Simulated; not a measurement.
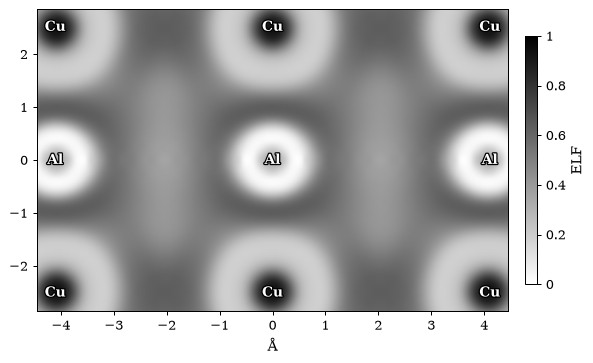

Figure. Al2Cu. ELF on the (101̄) plane of the conventional cell.

Space group P4/mmm; a cell that goes back to a database of computed crystals (as listed there, or changed since), not necessarily the ambient phase; computed without spin polarisation.

Method: DFT PBE, scalar-relativistic, plane waves, PAW.

```
CELL_PARAMETERS angstrom
4.10518 0.00000 0.00000
0.00000 4.10518 0.00000
0.00000 0.00000 2.89131
ATOMIC_POSITIONS crystal
Al 0.50000 0.00000 0.50000
Al 0.00000 0.50000 0.50000
Cu 0.00000 0.00000 0.00000
```

What does the map show?

Answer. Atoms in the plane: Al and Cu. Al–Cu (2.51 Å): the ELF peaks at about 0.65 between the atoms. The features right at Cu lie inside the PAW spheres, where the map follows smoothed inner orbitals and isn't to be read closely.

Does the calculation give a band gap?

Answer. It is gapless in this calculation (a metal or semimetal).

Run time: the PBE single point behind this (3 atoms in its input) took 17 s of wall time on one thread of AMD EPYC (Zen 3), with a peak memory of 0.44 GiB. The host was shared with other jobs. The program was a development build.
